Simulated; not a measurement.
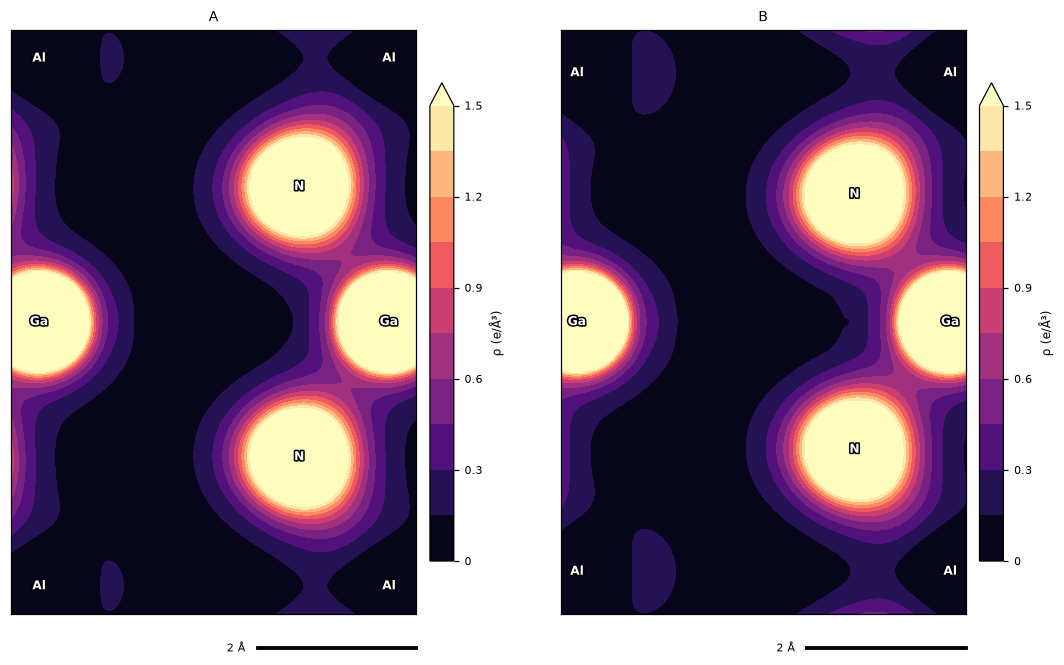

Al₃GaN₄. The valence charge density (pseudo) of two cells that differ in size and shape, on the (011) plane of each (indices in the axes of the calculation cell), at one length scale and on one colour scale; one has 11.5 and the other 12.1 Å³ an atom.

Computed with DFT PBE, scalar-relativistic, plane waves, PAW.

The density is the valence pseudo-density of a PAW calculation; it isn't the true density close to the nuclei.

> Which is the denser cell? Describe the effect of the change.

Panel B is the smaller cell, by 5 % in volume. From the larger cell to the smaller, Ga–N goes from 2.04 to 2.01 Å, and the density at its midpoint from 0.62 to 0.66 e/Å³; Al–N goes from 1.98 to 1.95 Å; the pressure goes from −16 to −10 GPa; the Kohn–Sham gap goes from 2.2 eV to 2.6 eV.

Cost: of two timed runs behind this (PBE single point; inputs of 8 atoms), the shorter took 13 s of wall time and the longer 14 s, on 2 threads of Intel Xeon at 2.5 GHz (Skylake/Cascade Lake). The hosts were shared, and the program was a development build.
